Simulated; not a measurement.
# RbBr (Fm-3m) in the unnamed code: band structure with HSE06

Aim: the band structure of RbBr with HSE06.

All numbers are computed with the unnamed code; they aren't measurements. Logs are shortened: lines on timing, memory, paths and dates and some standing lists are left out, and cuts for length are marked.

## (1) Starting point

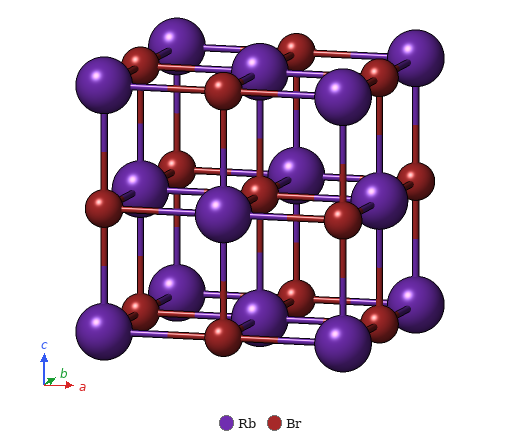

The structure, seen slightly off an axis (rubidium purple, bromine red).

## (2) Band structure, HSE06

input reads:

```
crystal:
  lattice:
    - [0.0, 3.427, 3.427]
    - [3.427, 0.0, 3.427]
    - [3.427, 3.427, 0.0]
  atoms:
    - { symbol: Rb, position: [0.0, 0.0, 0.0] }
    - { symbol: Br, position: [0.5, 0.5, 0.5] }
hamiltonian:
  xc: hse06
  pseudopotentials: { kind: paw }
kpoints:
  mp_grid: { grid: [6, 6, 6] }
  band_path:
    path:
      - [[0.0, 0.0, 0.0], [0.5, 0.0, 0.5], [0.5, 0.25, 0.75], [0.375, 0.375, 0.75], [0.0, 0.0, 0.0], [0.5, 0.5, 0.5], [0.625, 0.25, 0.625], [0.5, 0.25, 0.75], [0.5, 0.5, 0.5], [0.375, 0.375, 0.75]]
      - [[0.625, 0.25, 0.625], [0.5, 0.0, 0.5]]
    npoints: 4
scf:
  occupations: { method: fermi_dirac, width: 0.05 }
  n_extra_bands: 6
output:
  forces: true
  stress: true
  eigenvalues: true
  fatbands: false
  write_density: true
  write_potential: true
  elf: true
  volumetric_format: npy
```

Potentials or basis: unnamed-code PAW.

The log of the run:

```text
Warning: output.stress: scf.convergence.dr2_threshold = 1e-7 eV (the SCF's general default) is looser than the 2e-10 eV advised for a printed stress (1e-10 eV for each atom of the cell: 2). What an SCF threshold leaves in a stress goes as its square root, and in the free energy as the threshold itself, and one threshold admits the most on a small cell: of the crystals measured, under no hybrid functional and no lock of the moments, on runs that ended without the residual-converged pass, on stresses that held no estimate of that error, the worst erred by over 100 MPa in a component at 1e-7 eV an atom and by under 5 at 1e-10. Set scf.convergence.dr2_threshold to 2e-10 eV or tighter. The threshold is an SCF's pass mark: one that does not reach it within its budget of iterations ends unconverged, or closes short of it on a stop that the run arms, and scf.convergence.dr2_threshold's page says what that costs each kind of run
Warning: output.stress: scf.exx.energy_threshold = 1e-6 eV is looser than the 2e-8 eV advised for a stress under a hybrid functional (1e-8 eV for each atom of the cell: 2). Every SCF of the exchange loop can meet its threshold on dr2 while the loop round them stops early: no threshold on dr2 bounds what that leaves in the stress. Set scf.exx.energy_threshold to 2e-8 eV or tighter. The threshold is the loop's pass mark: a loop that does not reach it within its budget of cycles ends unconverged, and scf.exx.energy_threshold's page has the law
scf.n_extra_bands = 6 over 8 filled bands (N_el = 16.0): the run solves 14 bands
GPUs: using 1 of 1 available (devices: 1).
Engine: dft, x86_64-unknown-linux-gnu
Pseudopotentials: kind: paw
Pseudopotential: Rb, paw, valence charge 9, recommended cutoff 420 eV (normal), Rb.paw
Pseudopotential: Br, paw, valence charge 7, recommended cutoff 420 eV (normal), Br.paw
Functional definition: HSE06
  parameter a = 0.25
  parameter omega = 0.11/bohr
  exchange = pbe_x - a*pbe_x_sr(omega) + a*exact_x_sr(omega)
  correlation = pbe_c
device memory: the entry about to start is reckoned to put 0.6 GiB on a device that reports 56.3 GiB free (of which the cap on the GPU budget leaves the run 18.0 GiB)
GPU FFT provider: cuFFT
GPU libraries: cuBLAS 13.8.2, cuFFT 12.4.0, cuSOLVER 12.3.4
Crystal: 2 atoms, lattice volume = 80.496 Å³
Basis set: ecut = 420 eV, 1591 PW (Γ), exchange–correlation on 72×72×72 points (8 copies of the dense FFT grid, shifted against one another)
Bands: 14, of which v1, the nominal top of the filled ones, is band 8 counted from 1 (7 counted from 0)
Symmetry: 48 space group operations
Space group: Fm-3m (ITA 225), of the structure as read, at distance tolerance 4.3e-5 Å
k-points: 16 of 216
Non-local potential: Rb, projectors of the file, l = 0: 3, l = 1: 2, l = 2: 2
Non-local potential: Br, projectors of the file, l = 0: 2, l = 1: 2, l = 2: 2
PAW form: soft (Blöchl's): semilocal exchange-correlation on the pseudo side does not see the compensation charge
PAW frozen core: Rb, regenerated for the run's functional, and the local potential with it (the file was generated under x = pbe(κ = 0.804, μ = 0.2195149727645171), c = pbe(β = 0.06672455060314922))
PAW frozen core: Br, regenerated for the run's functional, and the local potential with it (the file was generated under x = pbe(κ = 0.804, μ = 0.2195149727645171), c = pbe(β = 0.06672455060314922))
PAW one-centre angular grid: Rb, 110 points (default); XC on 64 Gauss nodes
PAW one-centre angular grid: Br, 110 points (default); XC on 64 Gauss nodes
Initial density: superposition of atomic densities (neutral atoms: chi_scale 0, normalization atom), corrected by the library's trained network
Initial wavefunctions: pseudopotential atomic-orbital guess
GPU buffer pool allocated for 46656 grid points (all kernels)
GPU transforms: local potential and band sums: pruned to the plane-wave sphere, on 36×36×36
Functional: x = pbe(κ = 0.804, μ = 0.2195149727645171), c = pbe(β = 0.06672455060314922), warm-up for x = pbe(κ = 0.804, μ = 0.2195149727645171) + 0.25 (exact − pbe) at short range (hse, ω = 0.20786987370883472 Å⁻¹), c = pbe(β = 0.06672455060314922); HSE06 as pw.x's `hse` composes it (authors' and Libxc's form: `xc: wpbeh`)
SCF iter   1: F=—  HF=-6054.049324 eV  |F-HF|=—  |Δ(HF+E_count)|=         —  Δρ=1.39e-3  dr2=2.14e-3  ethr=1.77e-3  ⟨swp⟩=10.4  Hψ=1240  notcnv=0
preconditioner: auto → none  [insulator: Δε(μ)=4.332 eV  Ē_g=13.991 eV  σ=0.050 eV  W_gap=1.00  n_scr=14 (ndim 8)  ℏωp=15.5 eV  f_vac=0.082  D(μ)=0.00/eV (n_scr^D=0)]
iter 2 solved again at ethr=3.09e-7 eV; its pass at ethr=1.34e-5 eV (dr2=4.95e-5 eV) is discarded
SCF iter   2: F=-6054.048860 eV  HF=-6054.048876 eV  |F-HF|=1.57e-5  |Δ(HF+E_count)|=   4.48e-4  Δρ=2.73e-4  dr2=5.08e-5  ethr=3.09e-7  ⟨swp⟩=3.0  Hψ=999  notcnv=0
SCF 1 stopped early in 2 iterations: F = -6054.048860 eV  dr2 = 5.08e-5
device memory: the entry about to start is reckoned to put 1.2 GiB on a device that reports 56.3 GiB free (of which the cap on the GPU budget leaves the run 18.0 GiB)
GPU FFT provider: cuFFT
GPU libraries: cuBLAS 13.8.2, cuFFT 12.4.0, cuSOLVER 12.3.4
Initial density: handed on by an earlier stage of this run
Initial wavefunctions: those handed on with the density
GPU buffer pool allocated for 46656 grid points (all kernels)
GPU transforms: local potential and band sums: pruned to the plane-wave sphere, on 36×36×36
Functional: x = pbe(κ = 0.804, μ = 0.2195149727645171) + 0.25 (exact − pbe) at short range (hse, ω = 0.20786987370883472 Å⁻¹), c = pbe(β = 0.06672455060314922); HSE06 as pw.x's `hse` composes it (authors' and Libxc's form: `xc: wpbeh`)
Exchange kernel: α = 0.2500, screened, ω = 0.2079 Å⁻¹, Wigner–Seitz truncation, v(0) = 1046.9218 eV·Å³, q-mesh 6×6×6, nearest image of the exchange supercell L = 29.08 Å, pair-density grid 18×18×18, without the augmentation charges, whose exchange is taken in its separable form by FFT convolution over the k-point mesh (sized by the pseudopotential files, 27×27×27 at the most), smooth part of the exact exchange by density-matrix convolution in up to 3.95 GiB of GPU memory as planned if the GPU has room (build and FFT work areas not counted)
Frozen-core exchange: fock
SCF iter   1: F=—  HF=-6058.559305 eV  |F-HF|=—  |Δ(HF+E_count)|=         —  Δρ=2.50e-3  dr2=4.72e-3  ethr=3.17e-6  ⟨swp⟩=7.8  Hψ=1169  notcnv=0
preconditioner: auto → none  [insulator: Δε(μ)=5.539 eV  Ē_g=15.718 eV  σ=0.050 eV  W_gap=1.00  n_scr=14 (ndim 8)  ℏωp=15.5 eV  f_vac=0.081  D(μ)=0.00/eV (n_scr^D=0)]
SCF iter   2: F=—  HF=-6058.557870 eV  |F-HF|=—  |Δ(HF+E_count)|=   1.44e-3  Δρ=1.11e-3  dr2=7.23e-4  ethr=3.17e-6  ⟨swp⟩=3.0  Hψ=449  notcnv=0
SCF iter   3: F=—  HF=-6058.559330 eV  |F-HF|=—  |Δ(HF+E_count)|=   1.46e-3  Δρ=3.94e-4  dr2=1.55e-4  ethr=3.17e-6  ⟨swp⟩=3.3  Hψ=421  notcnv=0  defer=1
SCF iter   4: F=—  HF=-6058.559286 eV  |F-HF|=—  |Δ(HF+E_count)|=   4.42e-5  Δρ=3.43e-5  dr2=2.31e-6  ethr=9.16e-7  ⟨swp⟩=3.0  Hψ=389  notcnv=0
SCF iter   5: F=-6058.559297 eV  HF=-6058.559297 eV  |F-HF|=2.03e-7  |Δ(HF+E_count)|=   1.09e-5  Δρ=1.84e-5  dr2=5.46e-7  ethr=7.30e-9  ⟨swp⟩=4.6  Hψ=740  notcnv=0  defer=1
SCF 2 stopped early in 5 iterations: F = -6058.559297 eV  dr2 = 5.46e-7
hybrid outer 1: dexx = +1.976e-3 eV, tail = 7.47e-6 eV
GPU FFT provider: cuFFT
GPU libraries: cuBLAS 13.8.2, cuFFT 12.4.0, cuSOLVER 12.3.4
GPU buffer pool allocated for 46656 grid points (all kernels)
GPU transforms: local potential and band sums: pruned to the plane-wave sphere, on 36×36×36
Exchange kernel: α = 0.2500, screened, ω = 0.2079 Å⁻¹, Wigner–Seitz truncation, v(0) = 1046.9218 eV·Å³, q-mesh 6×6×6, nearest image of the exchange supercell L = 29.08 Å, pair-density grid 18×18×18, without the augmentation charges, whose exchange is taken in its separable form by FFT convolution over the k-point mesh (sized by the pseudopotential files, 27×27×27 at the most), smooth part of the exact exchange by density-matrix convolution in up to 3.95 GiB of GPU memory as planned if the GPU has room (build and FFT work areas not counted)
Frozen-core exchange: fock
SCF iter   1: F=—  HF=-6058.559536 eV  |F-HF|=—  |Δ(HF+E_count)|=         —  Δρ=1.98e-5  dr2=9.88e-8  ethr=2.33e-7  ⟨swp⟩=4.2  Hψ=589  notcnv=0
preconditioner: auto → none  [insulator: Δε(μ)=5.524 eV  Ē_g=15.717 eV  σ=0.050 eV  W_gap=1.00  n_scr=14 (ndim 8)  ℏωp=15.5 eV  f_vac=0.087  D(μ)=0.00/eV (n_scr^D=0)]
SCF iter   2: F=—  HF=-6058.559536 eV  |F-HF|=—  |Δ(HF+E_count)|=   5.31e-9  Δρ=8.40e-6  dr2=1.87e-8  ethr=6.07e-10  ⟨swp⟩=3.0  Hψ=464  notcnv=0
SCF iter   3: F=-6058.559536 eV  HF=-6058.559536 eV  |F-HF|=4.09e-9  |Δ(HF+E_count)|=   3.82e-9  Δρ=2.40e-6  dr2=6.45e-9  ethr=1.07e-10  ⟨swp⟩=3.1  Hψ=472  notcnv=0
SCF 3 converged in 3 iterations: F = -6058.559536 eV  dr2 = 6.45e-9
  Residual-converged pass: ⟨swp⟩=3.0  Hψ=464  notcnv=0  max |occ|·‖R‖ = 2.0e-6 eV (tolerance 2.4e-6 eV)  dr2=6.47e-9  dr2_onsite=3.23e-10  max |Δocc| = 0.0e0
hybrid outer 2: dexx = +9.903e-8 eV, tail = 1.61e-8 eV, Δε = 8.18e-4 eV (about 3.42e-5 eV left of the loop's levels)
device memory: the entry about to start is reckoned to put 0.5 GiB on a device that reports 61.8 GiB free (of which the cap on the GPU budget leaves the run 18.0 GiB)
NSCF: frozen V_eff on 42 k-points, pencils in batches of 32, up to order 64
hybrid SCF converged: 2 outer / 8 inner (+2 warm-up), last move |dexx| = 9.90e-8 eV, tail = 1.61e-8 eV
Stability not checked: this state was not tested for a lower state beside it, because the functional holds exact exchange (a hybrid, or Hartree-Fock), whose exchange loop this test does not read (fock_operator; see scf.lower_state_search)
Free energy (F): -6058.559536 eV
Frozen-core exchange: fock
Harris-Foulkes:  -6058.559536 eV  (|F-HF|=4.09e-9)
Internal energy: -6058.559536 eV  (E = F + TS)
E sigma→0 (E₀):  -6058.559536 eV
Fermi energy:    3.184036 eV
--- Per-component energies (eV) ---
  E_band       = -129.605383
  E_kinetic    = 327.311039
  E_local      = -798.417767  (includes V_loc(G=0)·N_el)
  E_nonlocal   = 242.465096
  E_hartree    = 206.337934
  E_xc         = -314.225950
  E_vxc        = -193.783272  (∫ρ·V_xc dr)
  E_exx        = -33.324275  (= α·E_x^exact, valence–valence)
  E_paw        = -4917.633842  (= ΣΔE_a)
  E_vpaw       = -53.206378  (= ΣTr[D̂ρ^β])
  E_aug_tail   = -0.000001  (compensation charges beyond the density's cutoff)
  E_ewald      = -770.339449
  E_core_change = -0.732320  (= ΣΔE_core)
  E_smearing   = -0.000000  (= −TS)
  E_closure    = -0.000001  (closes the sum)
  Σ components = -6058.559536   (vs F -6058.559536, Δ=0.00e0)
--- Forces (eV/Å), atoms counted from 1 ---
  atom   1  Rb    -0.00000000    -0.00000000    -0.00000000
  atom   2  Br     0.00000000    -0.00000000     0.00000000
  max |Σ_I F_I| component: 2.89e-30 eV/Å
--- Stress (GPa, compression-positive) ---
        0.757299       0.000000       0.000000
        0.000000       0.757299      -0.000000
        0.000000      -0.000000       0.757299
  P = ⅓ Tr σ = 0.7573 GPa (7.573 kbar)
--- Band table (eV; the first three rows and the last of 16) ---
  k-point 0: bands = ["-25.7539", "-12.8275", "-8.6610", "-8.6610", "-8.6610", "0.3580", "0.3580", "0.3580", "5.8818", "8.8953", "8.8953", "8.8953", "9.8703", "9.8703"]
  k-point 1: bands = ["-25.7513", "-12.8379", "-8.6620", "-8.6620", "-8.6451", "0.0547", "0.2608", "0.2608", "6.5278", "8.7283", "9.2387", "9.2387", "10.2948", "10.2948"]
  k-point 2: bands = ["-25.7460", "-12.8587", "-8.6640", "-8.6640", "-8.6135", "-0.4473", "0.0772", "0.0772", "7.7840", "8.8825", "10.1972", "10.1972", "11.3509", "11.3509"]
  k-point 15: bands = ["-25.7404", "-12.7874", "-8.8239", "-8.7659", "-8.6608", "-0.0813", "-0.0712", "0.0813", "7.8331", "9.5401", "9.5673", "10.7145", "11.8058", "12.7527"]
```

Wall time 53 s (1 × NVIDIA H100 80GB HBM3 with 2 threads of AMD EPYC 7R13 (Zen 3), shared host); peak memory 2.6 GiB.

Results:

* Free energy: -6058.5595 eV
* Pressure: 0.8 GPa
* Band gap on the k mesh: 5.52 eV, direct
* Band gap along the path: 5.52 eV, direct

Levels at the corners of the path, in eV from the valence-band top:
| point | band 5 | band 6 | band 7 | band 8 | band 9 | band 10 | band 11 | band 12 |
| --- | --- | --- | --- | --- | --- | --- | --- | --- |
| Γ | -9.02 | 0.00 | 0.00 | 0.00 | 5.52 | 8.54 | 8.54 | 8.54 |
| X | -9.10 | -0.50 | -0.17 | -0.17 | 6.75 | 8.42 | 10.43 | 10.64 |
| W | -8.99 | -0.51 | -0.37 | -0.37 | 8.28 | 8.28 | 9.59 | 10.02 |
| K | -9.05 | -0.51 | -0.43 | -0.28 | 7.51 | 9.38 | 9.44 | 10.27 |
| Γ | -9.02 | 0.00 | 0.00 | 0.00 | 5.52 | 8.54 | 8.54 | 8.54 |
| L | -8.96 | -1.02 | -0.37 | -0.37 | 7.96 | 8.98 | 10.91 | 10.91 |
| U | -9.05 | -0.51 | -0.43 | -0.28 | 7.51 | 9.38 | 9.44 | 10.27 |
| W | -8.99 | -0.51 | -0.37 | -0.37 | 8.28 | 8.28 | 9.59 | 10.02 |
| L | -8.96 | -1.02 | -0.37 | -0.37 | 7.96 | 8.98 | 10.91 | 10.91 |
| K | -9.05 | -0.51 | -0.43 | -0.28 | 7.51 | 9.38 | 9.44 | 10.27 |
| U | -9.05 | -0.51 | -0.43 | -0.28 | 7.51 | 9.38 | 9.44 | 10.27 |
| X | -9.10 | -0.50 | -0.17 | -0.17 | 6.75 | 8.42 | 10.43 | 10.64 |

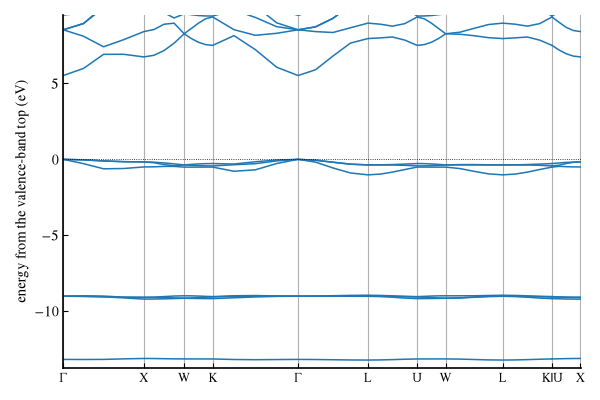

Bands along the path. Deeper bands lie below the picture.

Axes a, b and c in the maps are those of the conventional cell.

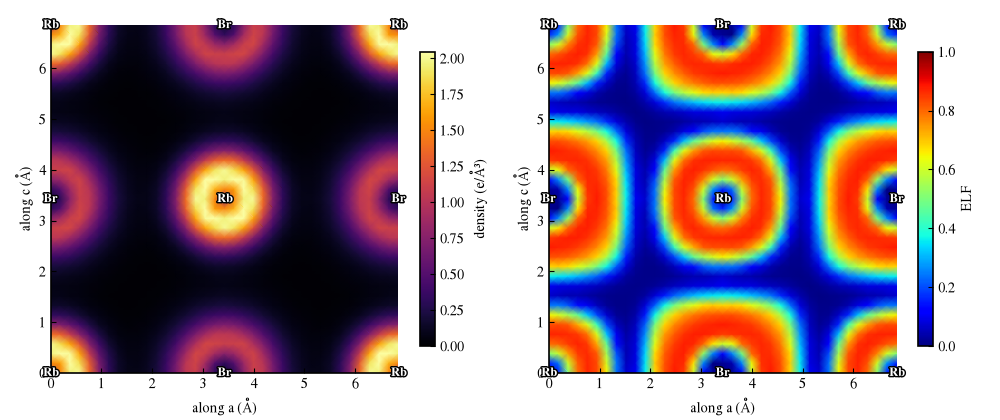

Density (left) and ELF (right) in the ac plane at y = 0.000 (fractional), which holds Rb and Br. Only atoms in the plane are labelled. Both are smooth PAW fields of the valence electrons: close to the nuclei they are not physical.

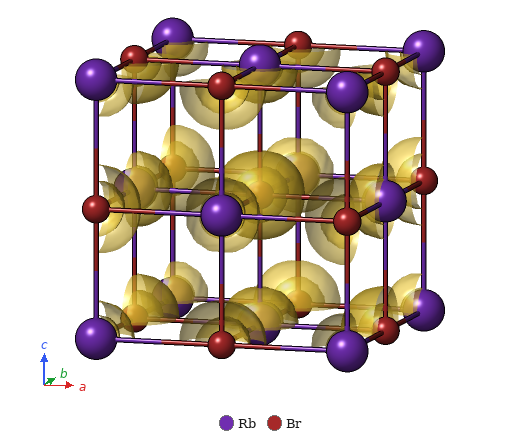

Surface of ELF = 0.82, just under the lower of the main maxima, in one cell; it is cut at the cell's faces.

The highest ELF values outside the cores: 0.88 in the shell around Br, 0.9 Å from Br.

Caveat: the PAW data sets come from PBE, with cores solved anew for the run's functional, which leaves a small shift of forces and pressure; the thresholds are loose for stress.
